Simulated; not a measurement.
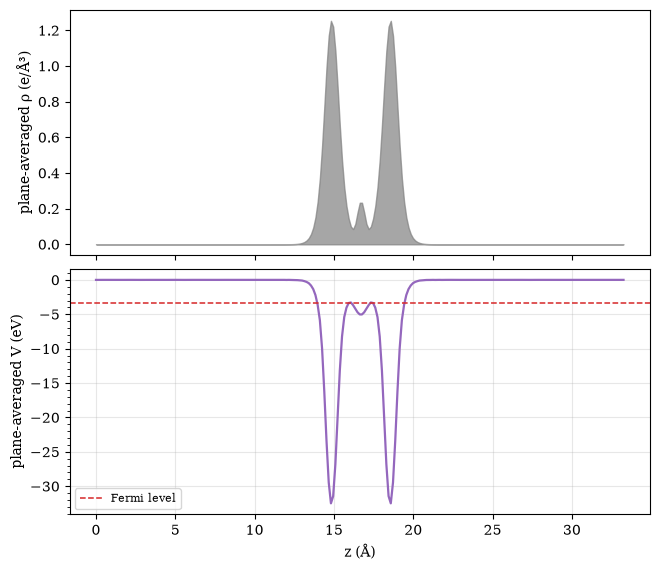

LiC12 (slab). Plane average of the electrostatic potential energy of an electron and of the valence pseudo-density across the slab.

Computed without spin polarisation.

Theory: DFT r2SCAN, scalar-relativistic, plane waves, PAW.

Core electrons are frozen (PAW), and the valence fields are smoothed inside the atomic spheres.

Input file:

```
crystal:
  lattice:
    - [4.2902709295, 0.0, 0.0]
    - [-2.1451354648, 3.7154836141, 0.0]
    - [0.0, 0.0, 33.3920574566]
  atoms:
    - { symbol: C, position: [0.3332643515, 0.0, 0.4445142133] }
    - { symbol: C, position: [0.0, 0.3332643515, 0.4445142133] }
    - { symbol: C, position: [0.6667356485, 0.6667356485, 0.4445142133] }
    - { symbol: C, position: [0.6667356485, 0.0, 0.4445142133] }
    - { symbol: C, position: [0.0, 0.6667356485, 0.4445142133] }
    - { symbol: C, position: [0.3332643515, 0.3332643515, 0.4445142133] }
    - { symbol: Li, position: [0.0, 0.0, 0.5] }
    - { symbol: C, position: [0.6667356485, 0.0, 0.5554857867] }
    - { symbol: C, position: [0.0, 0.6667356485, 0.5554857867] }
    - { symbol: C, position: [0.3332643515, 0.3332643515, 0.5554857867] }
    - { symbol: C, position: [0.3332643515, 0.0, 0.5554857867] }
    - { symbol: C, position: [0.0, 0.3332643515, 0.5554857867] }
    - { symbol: C, position: [0.6667356485, 0.6667356485, 0.5554857867] }
  periodic: [true, true, false]
basis:
  ecutwfc: 500
kpoints:
  mp_grid: { grid: [9, 9, 1] }
  band_path:
    path:
      - [0.0, 0.0, 0.0]
      - [0.05, 0.0, 0.0]
      - [0.1, 0.0, 0.0]
      - [0.15, 0.0, 0.0]
      - [0.2, 0.0, 0.0]
      - [0.25, 0.0, 0.0]
      - [0.3, 0.0, 0.0]
      - [0.35, 0.0, 0.0]
      - [0.4, 0.0, 0.0]
      - [0.45, 0.0, 0.0]
      - [0.5, 0.0, 0.0]
      - [0.4833333333, 0.0333333333, 0.0]
      - [0.4666666667, 0.0666666667, 0.0]
      - [0.45, 0.1, 0.0]
      - [0.4333333333, 0.1333333333, 0.0]
      - [0.4166666667, 0.1666666667, 0.0]
      - [0.4, 0.2, 0.0]
      - [0.3833333333, 0.2333333333, 0.0]
      - [0.3666666667, 0.2666666667, 0.0]
      - [0.35, 0.3, 0.0]
      - [0.3333333333, 0.3333333333, 0.0]
      - [0.3, 0.3, 0.0]
      - [0.2666666667, 0.2666666667, 0.0]
      - [0.2333333333, 0.2333333333, 0.0]
      - [0.2, 0.2, 0.0]
      - [0.1666666667, 0.1666666667, 0.0]
      - [0.1333333333, 0.1333333333, 0.0]
      - [0.1, 0.1, 0.0]
      - [0.0666666667, 0.0666666667, 0.0]
      - [0.0333333333, 0.0333333333, 0.0]
    npoints: 1
hamiltonian:
  xc: r2scan
scf:
  occupations: { method: gaussian, width: 0.1 }
  n_extra_bands: 6
output:
  forces: true
  stress: true
  eigenvalues: true
  write_density: true
  write_potential: true
  elf: true
  volumetric_format: npy
```

Launched as:

```sh
dft run input.yaml --threads 2 --pin off --max-ram 5120MiB --backend cpu --events-out ev --progress --plain --runs-dir out
```

> Read off the work function of this surface.

The potential is flat in the vacuum, 3.3 eV above the Fermi level; this is the work function, the same on both faces.

> How thick is the slab, and how wide the vacuum?

The outermost nuclei are 3.7 Å apart, in 3 atomic planes; the rest of the cell's height, 29.7 Å, is vacuum.

Timing: the run behind this (13 atoms in its input) needed 43 s of wall time on 2 threads of AMD EPYC 7R43 (Zen 3), with a peak memory of 1.9 GiB. The host was shared, and the program was a development build.
